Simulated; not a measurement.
# Run report: RbBr, geometry relaxation

The run: geometry relaxation of RbBr (2 atoms in the cell). Method and program: DFT PBE, scalar-relativistic, plane waves, PAW, no spin polarisation.

The structure derives from a Materials Project entry.

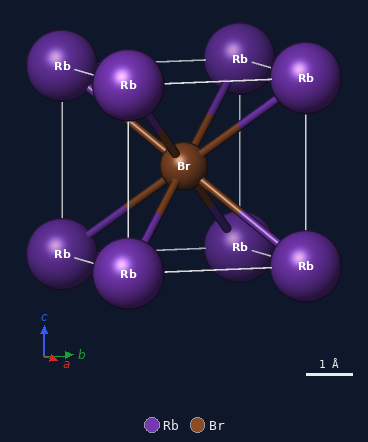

Fig. 1: The input geometry (ball-and-stick view of the cell of the calculation, seen slightly off an axis). Near neighbours in the crystal (not all of them lie inside the picture): Rb has 8 Br at 3.57 Å; Br has 8 Rb at 3.57 Å.

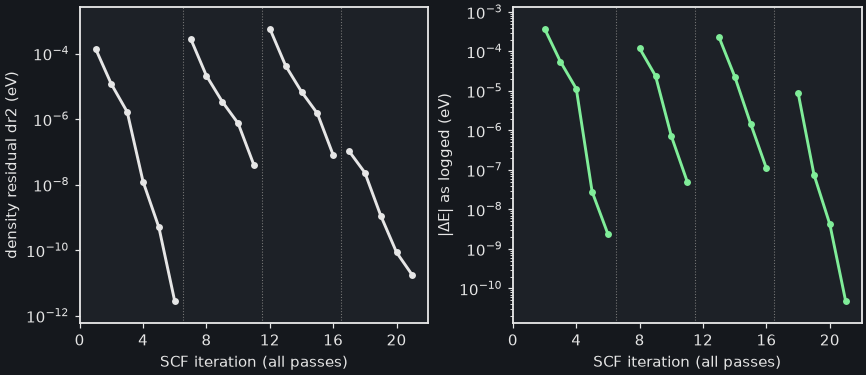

Fig. 2: Convergence of the self-consistent field: density residual dr2 and size of the energy change against the SCF iteration. The dotted lines part the SCF passes of the relaxation: geometry steps, rejected trials and re-solves on a re-selected basis. The passes take 6, 5, 5 and 5 iterations.

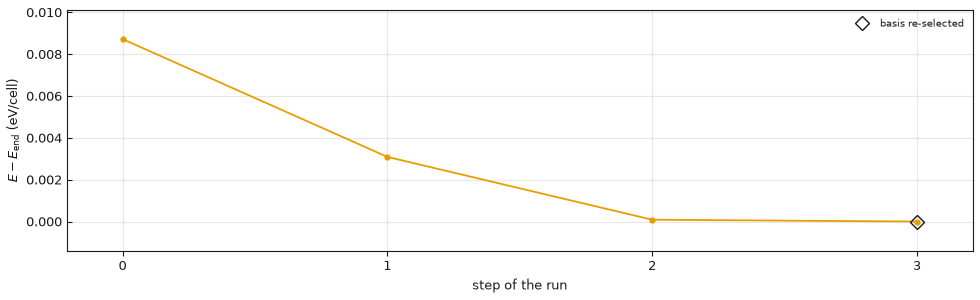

Fig. 3: Progress of the relaxation, step by step (the first geometry is step 0 here and step 1 in the log).

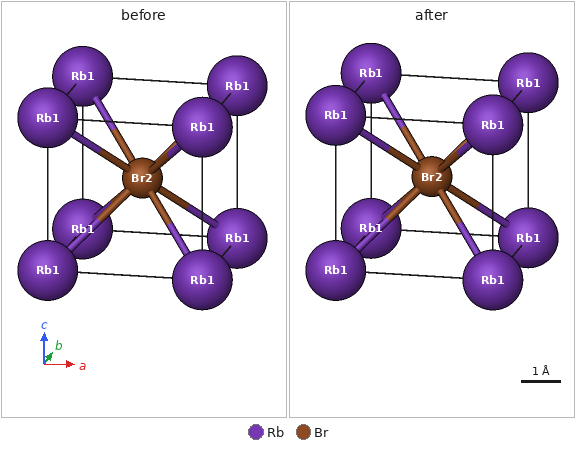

Fig. 4: Before (left) and after (right) the relaxation, at one scale (ball-and-stick view of the cell of the calculation, seen slightly off an axis). After 2 geometry steps the energy has fallen by 8.6 meV per cell of the calculation. All forces vanish by symmetry, so only the cell relaxes. The pressure goes from 0.80 to 0.04 GPa. The atoms keep their places relative to the cell (all moves are under 0.005 Å). The volume changes by +4.9 %, with a = b = c 4.126 → 4.193 Å (+1.6 %). Among the contacts that change: Rb1–Br2 3.573 → 3.631 Å. The space group stays Pm-3m (No. 221). A last SCF at the same geometry on a re-selected plane-wave basis shifts the energy by −0.1 meV per cell of the calculation. (Atoms are counted from 1 in the order of the input.)

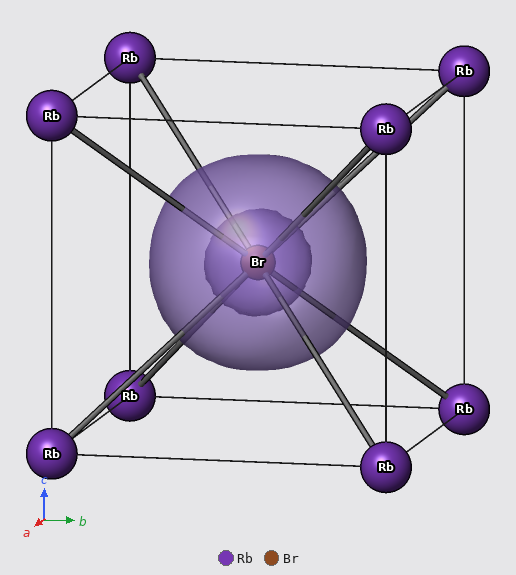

Fig. 5: Isosurface of the ELF at 0.75 (purple), seen slightly off an axis. Only the valence region is drawn (cores and ρ < 0.01 e/Å³ removed). Sticks mark near contacts. The outline is the cell set on symmetry axes. Along the contacts the grid gives the following. Rb–Br (3.63 Å): the ELF is about 0.05 at the midpoint (two separate closed shells). In a PAW calculation such maps are meaningful between the atoms, not at the nuclei.

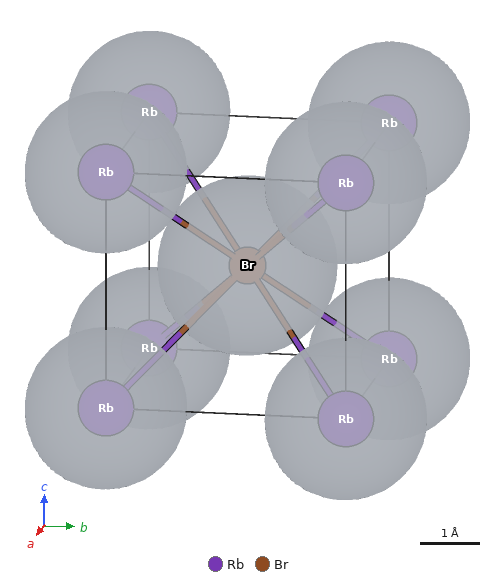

Fig. 6: Isosurface of the valence pseudo-density at 0.1 e/Å³ (grey), seen slightly off an axis. Sticks mark near contacts. The outline is the cell set on symmetry axes. At this value the density breaks into separate islands; it holds about 90 % of the electrons treated as valence (semicore included). It is pinched off along the Rb–Br (3.63 Å) contacts. On the grid the lowest density along these lines, outside the cores, is 0.05 e/Å³ (Rb–Br, 3.63 Å).

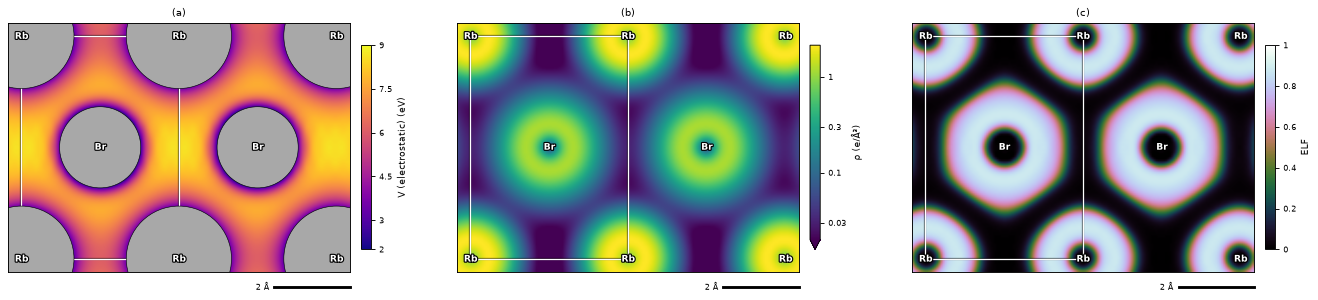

Fig. 7: (a) electrostatic potential energy of an electron; (b) valence pseudo-density; (c) ELF on the (11̄0) plane of the conventional cell. Grey discs, where drawn, cover atomic cores. The section cuts through Rb and Br sites. Away from the nuclei the density in this plane falls to 0.01 e/Å³ at its lowest. The strong features right at Rb lie inside the PAW spheres (semicore, d or f shells) and say nothing about bonding. Outside the cores the potential energy rises away from the atoms and is highest about 1.9 Å from the nearest atoms; outside the discs it spans about 6 eV, and its zero is arbitrary.

These pictures come from the run below.

Input
```yaml
crystal:
  lattice:
    - [4.1260773, 0.0, 0.0]
    - [0.0, 4.1260773, 0.0]
    - [0.0, 0.0, 4.1260773]
  atoms:
    - { symbol: Rb, position: [0.0, 0.0, 0.0] }
    - { symbol: Br, position: [0.5, 0.5, 0.5] }
basis:
  ecutwfc: 420
kpoints:
  mp_grid: { grid: [6, 6, 6] }
hamiltonian:
  xc: pbe
scf:
  occupations: { method: gaussian, width: 0.02 }
output:
  forces: true
  stress: true
  eigenvalues: true
  write_density: true
  write_potential: true
  elf: true
  volumetric_format: npy
relax:
  adjacent_minimum: "off"
  f_tol: 0.005
  max_steps: 80
  cell: { stress_tol: 0.05 }
```

Launch command:
```bash
dft run input.yaml --threads 1 --pin off --max-ram 2560MiB --backend cpu --events-out ev --progress --plain --runs-dir out
```

Log
```
Engine: dft, aarch64-unknown-linux-gnu
Pseudopotentials: kind: paw
Pseudopotential: Rb, paw, valence charge 9, recommended cutoff 420 eV (normal), Rb.paw
Pseudopotential: Br, paw, valence charge 7, recommended cutoff 420 eV (normal), Br.paw
Functional definition: PBE
  parameter kappa = 0.804
  parameter beta = 0.06672455060314922
  exchange = pbe_x(kappa = kappa, mu = beta*pi^2/3)
  correlation = pbe_c(beta = beta)
Crystal: 2 atoms, lattice volume = 70.244 Å³
Basis set: ecut = 420 eV, 1357 PW (Γ), exchange–correlation on 60×60×60 points (8 copies of the dense FFT grid, shifted against one another)
Bands: 12, of which v1, the nominal top of the filled ones, is band 8 counted from 1 (7 counted from 0)
Symmetry: 48 space group operations
Space group: Pm-3m (ITA 221), of the structure as read, at distance tolerance 4.1e-5 Å
k-points: 20 of 216
Non-local potential: Rb, projectors of the file, l = 0: 3, l = 1: 2, l = 2: 2
Non-local potential: Br, projectors of the file, l = 0: 2, l = 1: 2, l = 2: 2
PAW form: soft (Blöchl's): semilocal exchange-correlation on the pseudo side does not see the compensation charge
PAW one-centre angular grid: Rb, 110 points (default); XC on 64 Gauss nodes
PAW one-centre angular grid: Br, 110 points (default); XC on 64 Gauss nodes
Initial density: superposition of atomic densities (neutral atoms: chi_scale 0, normalization atom), corrected by the library's trained network
Initial wavefunctions: pseudopotential atomic-orbital guess
Functional: x = pbe(κ = 0.804, μ = 0.2195149727645171), c = pbe(β = 0.06672455060314922)
SCF iter   1: F=—  HF=-6053.951130 eV  |F-HF|=—  |Δ(HF+E_count)|=         —  Δρ=3.87e-4  dr2=1.42e-4  ethr=1.77e-3  ⟨swp⟩=8.8  Hψ=1732  notcnv=0
preconditioner: auto → none  [insulator: Δε(μ)=4.079 eV  Ē_g=13.424 eV  σ=0.020 eV  W_gap=1.00  n_scr=6 (ndim 8)  ℏωp=16.6 eV  f_vac=0.000  D(μ)=0.00/eV (n_scr^D=0)  ε∞_Penn≈2.5]
SCF iter   2: F=—  HF=-6053.951507 eV  |F-HF|=—  |Δ(HF+E_count)|=   3.77e-4  Δρ=1.49e-4  dr2=1.17e-5  ethr=8.85e-7  ⟨swp⟩=3.8  Hψ=796  notcnv=0
SCF iter   3: F=—  HF=-6053.951562 eV  |F-HF|=—  |Δ(HF+E_count)|=   5.51e-5  Δρ=5.75e-5  dr2=1.66e-6  ethr=7.34e-8  ⟨swp⟩=2.0  Hψ=381  notcnv=0
iter 4 did not close the SCF: its close was put off for the readings that it lacked (scf_convergence_deferred on its scf_iter line)
SCF iter   4: F=-6053.951574 eV  HF=-6053.951574 eV  |F-HF|=2.43e-8  |Δ(HF+E_count)|=   1.14e-5  Δρ=3.97e-6  dr2=1.24e-8  ethr=1.04e-8  ⟨swp⟩=2.0  Hψ=380  notcnv=0
iter 5 did not close the SCF: its close was put off for the readings that it lacked (scf_convergence_deferred on its scf_iter line)
SCF iter   5: F=-6053.951574 eV  HF=-6053.951574 eV  |F-HF|=2.23e-9  |Δ(HF+E_count)|=   2.80e-8  Δρ=1.27e-6  dr2=4.95e-10  ethr=7.75e-11  ⟨swp⟩=2.1  Hψ=400  notcnv=0
SCF iter   6: F=-6053.951574 eV  HF=-6053.951574 eV  |F-HF|=2.73e-12  |Δ(HF+E_count)|=   2.36e-9  Δρ=6.82e-8  dr2=2.76e-12  ethr=3.09e-12  ⟨swp⟩=5.8  Hψ=1363  notcnv=0
SCF 1 converged in 6 iterations: F = -6053.951574 eV  dr2 = 2.76e-12
  greatest PAW one-centre occupation: 0.973 electrons in one spin orbital (limit 2), on the Rb atom at site 0 (counted from 0), in its partial waves of l = 0
relax step   1: F+E_penalty+E_count = -6053.95157380 eV  Δ(F+E_penalty+E_count) = +0.000e0 eV  max|allowed force component| = 5.341e-30 eV/Å  Δτ_max = 0.0000 Å  P = +0.803 GPa  Ω = 70.244 Å³  (6 SCF iters, accepted)
Crystal: 2 atoms, lattice volume = 71.695 Å³
Basis set: ecut = 420 eV, 1365 PW (Γ), exchange–correlation on 60×60×60 points (8 copies of the dense FFT grid, shifted against one another)
Initial density: handed on by an earlier stage of this run
Initial wavefunctions: those handed on with the density
iter 1 solved again at ethr=1.88e-6 eV; its pass at ethr=3.10e-3 eV (dr2=3.01e-4 eV) is discarded
SCF iter   1: F=—  HF=-6053.957349 eV  |F-HF|=—  |Δ(HF+E_count)|=         —  Δρ=3.67e-4  dr2=2.87e-4  ethr=1.88e-6  ⟨swp⟩=3.4  Hψ=1953  notcnv=0
preconditioner: auto → none  [insulator: Δε(μ)=4.035 eV  Ē_g=13.383 eV  σ=0.020 eV  W_gap=1.00  n_scr=6 (ndim 8)  ℏωp=16.4 eV  f_vac=0.000  D(μ)=0.00/eV (n_scr^D=0)  ε∞_Penn≈2.5]
SCF iter   2: F=—  HF=-6053.957230 eV  |F-HF|=—  |Δ(HF+E_count)|=   1.19e-4  Δρ=1.82e-4  dr2=2.10e-5  ethr=1.79e-6  ⟨swp⟩=3.0  Hψ=388  notcnv=0
SCF iter   3: F=—  HF=-6053.957206 eV  |F-HF|=—  |Δ(HF+E_count)|=   2.41e-5  Δρ=7.42e-5  dr2=3.41e-6  ethr=1.32e-7  ⟨swp⟩=2.0  Hψ=380  notcnv=0
SCF iter   4: F=—  HF=-6053.957206 eV  |F-HF|=—  |Δ(HF+E_count)|=   7.15e-7  Δρ=3.11e-5  dr2=7.42e-7  ethr=2.13e-8  ⟨swp⟩=1.8  Hψ=292  notcnv=0
SCF iter   5: F=-6053.957206 eV  HF=-6053.957206 eV  |F-HF|=1.01e-8  |Δ(HF+E_count)|=   5.06e-8  Δρ=7.49e-6  dr2=3.92e-8  ethr=1.25e-9  ⟨swp⟩=11.2  Hψ=1945  notcnv=0
SCF 2 converged in 5 iterations: F = -6053.957206 eV  dr2 = 3.92e-8
relax step   2: F+E_penalty+E_count = -6053.95720637 eV  Δ(F+E_penalty+E_count) = -5.633e-3 eV  max|allowed force component| = 1.282e-30 eV/Å  Δτ_max = 0.0000 Å  P = +0.458 GPa  Ω = 71.695 Å³  energy of the carried Pulay correction = -4.430e-5 eV  (5 SCF iters, dr2 threshold 2.00e-7 eV, accepted)
Crystal: 2 atoms, lattice volume = 73.713 Å³
Basis set: ecut = 420 eV, 1419 PW (Γ), exchange–correlation on 60×60×60 points (8 copies of the dense FFT grid, shifted against one another)
iter 1 solved again at ethr=3.21e-6 eV; its pass at ethr=3.10e-3 eV (dr2=5.14e-4 eV) is discarded
SCF iter   1: F=—  HF=-6053.960464 eV  |F-HF|=—  |Δ(HF+E_count)|=         —  Δρ=5.11e-4  dr2=5.76e-4  ethr=3.21e-6  ⟨swp⟩=2.6  Hψ=1955  notcnv=0
preconditioner: auto → none  [insulator: Δε(μ)=3.955 eV  Ē_g=13.324 eV  σ=0.020 eV  W_gap=1.00  n_scr=6 (ndim 8)  ℏωp=16.2 eV  f_vac=0.001  D(μ)=0.00/eV (n_scr^D=0)  ε∞_Penn≈2.5]
SCF iter   2: F=—  HF=-6053.960231 eV  |F-HF|=—  |Δ(HF+E_count)|=   2.34e-4  Δρ=2.53e-4  dr2=4.23e-5  ethr=3.21e-6  ⟨swp⟩=2.9  Hψ=386  notcnv=0
SCF iter   3: F=—  HF=-6053.960208 eV  |F-HF|=—  |Δ(HF+E_count)|=   2.30e-5  Δρ=1.03e-4  dr2=6.85e-6  ethr=2.64e-7  ⟨swp⟩=2.1  Hψ=386  notcnv=0
SCF iter   4: F=—  HF=-6053.960209 eV  |F-HF|=—  |Δ(HF+E_count)|=   1.49e-6  Δρ=4.30e-5  dr2=1.49e-6  ethr=4.28e-8  ⟨swp⟩=1.9  Hψ=306  notcnv=0
SCF iter   5: F=-6053.960209 eV  HF=-6053.960209 eV  |F-HF|=2.09e-8  |Δ(HF+E_count)|=   1.09e-7  Δρ=1.04e-5  dr2=7.97e-8  ethr=1.25e-9  ⟨swp⟩=8.2  Hψ=1890  notcnv=0
SCF 3 converged in 5 iterations: F = -6053.960209 eV  dr2 = 7.97e-8
relax step   3: F+E_penalty+E_count = -6053.96020914 eV  Δ(F+E_penalty+E_count) = -3.003e-3 eV  max|allowed force component| = 2.383e-30 eV/Å  Δτ_max = 0.0000 Å  P = +0.040 GPa  Ω = 73.713 Å³  energy of the carried Pulay correction = -1.045e-4 eV  (5 SCF iters, dr2 threshold 2.00e-7 eV, accepted)
Initial wavefunctions: pseudopotential atomic-orbital guess (no wavefunctions were taken with the density)
iter 1 solved again at ethr=4.91e-6 eV; its pass at ethr=3.10e-3 eV (dr2=7.86e-4 eV) is discarded
SCF iter   1: F=—  HF=-6053.960305 eV  |F-HF|=—  |Δ(HF+E_count)|=         —  Δρ=1.77e-5  dr2=1.05e-7  ethr=4.91e-6  ⟨swp⟩=2.9  Hψ=2302  notcnv=0
eigensolver tolerance schedule: the retry pair's looser diagonalisation over-reported the residual by 7460.31 of it (diagonalisation noise at an unbounded share of the residual, at the tolerance the schedule requests for it); recorded, not acted on — ethr = c·dr2/N_el stays at c = 1.0e-1
preconditioner: auto → none  [insulator: Δε(μ)=3.926 eV  Ē_g=13.317 eV  σ=0.020 eV  W_gap=1.00  n_scr=6 (ndim 8)  ℏωp=16.2 eV  f_vac=0.000  D(μ)=0.00/eV (n_scr^D=0)  ε∞_Penn≈2.5]
SCF iter   2: F=—  HF=-6053.960296 eV  |F-HF|=—  |Δ(HF+E_count)|=   8.87e-6  Δρ=9.04e-6  dr2=2.31e-8  ethr=6.58e-10  ⟨swp⟩=3.9  Hψ=625  notcnv=0
SCF iter   3: F=—  HF=-6053.960296 eV  |F-HF|=—  |Δ(HF+E_count)|=   7.58e-8  Δρ=1.89e-6  dr2=1.13e-9  ethr=1.44e-10  ⟨swp⟩=2.0  Hψ=380  notcnv=0
SCF iter   4: F=—  HF=-6053.960296 eV  |F-HF|=—  |Δ(HF+E_count)|=   4.21e-9  Δρ=5.59e-7  dr2=8.50e-11  ethr=7.04e-12  ⟨swp⟩=2.0  Hψ=380  notcnv=0
SCF iter   5: F=-6053.960296 eV  HF=-6053.960296 eV  |F-HF|=1.36e-11  |Δ(HF+E_count)|=  4.73e-11  Δρ=1.67e-7  dr2=1.71e-11  ethr=1.00e-12  ⟨swp⟩=7.5  Hψ=1306  notcnv=0
SCF 4 converged in 5 iterations: F = -6053.960296 eV  dr2 = 1.71e-11
relax step   4: F+E_penalty+E_count = -6053.96029608 eV  Δ(F+E_penalty+E_count) = -8.694e-5 eV  max|allowed force component| = 9.039e-31 eV/Å  Δτ_max = 0.0000 Å  P = +0.038 GPa  Ω = 73.713 Å³  stress off target by 3.81e-2 GPa  SCF on the basis re-selected at this cell (its energy is not comparable with the rows above)  (5 SCF iters)
basis re-selected at this cell: Δ(F+E_penalty+E_count) = -8.694e-5 eV, ΔP = -0.002 GPa vs the last step (what re-selecting the basis moved, of the pressure what is left beyond the Pulay correction that the steps carried, after the strain that the cell walked since its last selection, with what the two solves' SCF thresholds leave and, on support functions, any second-order correction that the steps lacked; it is no measure of the basis error at this ecutwfc). This SCF's stress stands 3.81e-2 GPa from its target on what of the cell is left free (relax.cell.stress_tol is 5.00e-2 GPa) and its largest allowed force component is 9.04e-31 eV/Å (relax.f_tol is 5.00e-3 eV/Å): within both
SCF converged after 5 iterations
Free energy (F): -6053.960296 eV
Harris-Foulkes:  -6053.960296 eV  (|F-HF|=1.36e-11)
Internal energy: -6053.960296 eV  (E = F + TS)
E sigma→0 (E₀):  -6053.960296 eV
Fermi energy:    4.321026 eV
--- Per-component energies (eV) ---
  E_band       = -97.219181
  E_kinetic    = 326.560092
  E_local      = -735.704138  (includes V_loc(G=0)·N_el)
  E_nonlocal   = 243.193153
  E_hartree    = 179.450943
  E_xc         = -396.028703
  E_vxc        = -241.676755  (∫ρ·V_xc dr)
  E_paw        = -4864.557495  (= ΣΔE_a)
  E_vpaw       = -48.493439  (= ΣTr[D̂ρ^β])
  E_aug_tail   = -0.000001  (compensation charges beyond the density's cutoff)
  E_ewald      = -806.874147
  E_smearing   = -0.000000  (= −TS)
  E_closure    = 0.000000  (closes the sum)
  Σ components = -6053.960296   (vs F -6053.960296, Δ=0.00e0)
--- Forces (eV/Å), atoms counted from 1 ---
  atom   1  Rb     0.00000000    -0.00000000     0.00000000
  atom   2  Br     0.00000000    -0.00000000     0.00000000
  max |Σ_I F_I| component: 1.87e-30 eV/Å
--- Stress (GPa, compression-positive) ---
        0.038128      -0.000000      -0.000000
       -0.000000       0.038128      -0.000000
       -0.000000      -0.000000       0.038128
  P = ⅓ Tr σ = 0.0381 GPa (0.381 kbar)
--- Band table (eV; the first three rows and the last of 20) ---
  k-point 0: bands = ["-22.8225", "-10.1816", "-6.8100", "-6.8100", "-6.8100", "2.2081", "2.2081", "2.2081", "6.2837", "7.9895", "7.9895", "12.1537"]
  k-point 1: bands = ["-22.8184", "-10.1786", "-6.8438", "-6.8003", "-6.8003", "1.7506", "2.1954", "2.1954", "6.9082", "8.1892", "8.5347", "12.0221"]
  k-point 2: bands = ["-22.8102", "-10.1740", "-6.9050", "-6.7806", "-6.7806", "1.0520", "2.1685", "2.1685", "8.1975", "8.7421", "9.5907", "11.9245"]
  k-point 19: bands = ["-22.7762", "-9.9243", "-7.0055", "-7.0055", "-7.0055", "1.1367", "1.1367", "1.1367", "10.4279", "10.4279", "10.4279", "11.4868"]
--- Relaxed structure (3 steps of the walk, 3 accepted, 1 SCFs on fresh bases) ---
  F+E_penalty+E_count = -6053.96029608 eV   max|allowed force component| = 9.039e-31 eV/Å   (the final SCF, on the basis selected at the relaxed cell)
  cell:  # Å, volume = 73.7130 Å³
    - [4.192901051807094, -1.396299209680746e-33, -1.0913603018194335e-33]
    - [-3.6913657267422018e-34, 4.192901051807094, 0.0]
    - [-5.7777898331617076e-34, 0.0, 4.192901051807094]
  atoms:
    - { symbol: Rb, position: [4.952791990769759e-46, 7.29328444307651e-37, -2.9173137769829644e-36] }
    - { symbol: Br, position: [0.5, 0.5, 0.5] }
```

Trajectory as extended XYZ (Å, eV, eV/Å), 4 frames, from step=1 to step=4
```
2
Lattice="4.1261 0.0000 0.0000 0.0000 4.1261 0.0000 0.0000 0.0000 4.1261" Properties=species:S:1:pos:R:3:forces:R:3 step=1 energy=-6053.95157 pressure_GPa=0.80
Rb    0.0000    0.0000    0.0000    0.0000   0.0000   0.0000
Br    2.0630    2.0630    2.0630    0.0000   0.0000   0.0000
2
Lattice="4.1543 0.0000 0.0000 0.0000 4.1543 0.0000 0.0000 0.0000 4.1543" Properties=species:S:1:pos:R:3:forces:R:3 step=2 energy=-6053.95721 pressure_GPa=0.46
Rb    0.0000    0.0000    0.0000    0.0000   0.0000   0.0000
Br    2.0771    2.0771    2.0771    0.0000   0.0000   0.0000
2
Lattice="4.1929 0.0000 0.0000 0.0000 4.1929 0.0000 0.0000 0.0000 4.1929" Properties=species:S:1:pos:R:3:forces:R:3 step=3 energy=-6053.96021 pressure_GPa=0.04
Rb    0.0000    0.0000    0.0000    0.0000   0.0000   0.0000
Br    2.0965    2.0965    2.0965    0.0000   0.0000   0.0000
2
Lattice="4.1929 0.0000 0.0000 0.0000 4.1929 0.0000 0.0000 0.0000 4.1929" Properties=species:S:1:pos:R:3:forces:R:3 step=4 energy=-6053.96030 pressure_GPa=0.04
Rb    0.0000    0.0000    0.0000    0.0000   0.0000   0.0000
Br    2.0965    2.0965    2.0965    0.0000   0.0000   0.0000
```

Key numbers

- outcome: converged
- space group (tolerance 0.01 Å): Pm-3m (221)
- electrons treated: 16
- free energy: −6053.9603 eV
- Fermi energy: 4.321 eV
- gap on the k-point mesh: 3.93 eV
- pressure: 0.04 GPa
- final volume: 73.71 Å³
- largest force (length of the vector) at the end: under 0.001 eV/Å
- final cell: a = 4.193 Å, b = 4.193 Å, c = 4.193 Å, α = 90.00°, β = 90.00°, γ = 90.00°
- hardware: 1 thread of Arm Neoverse V2, 24 GiB of memory available, shared host
- wall time: 4.8 s
- peak memory: 0.31 GiB
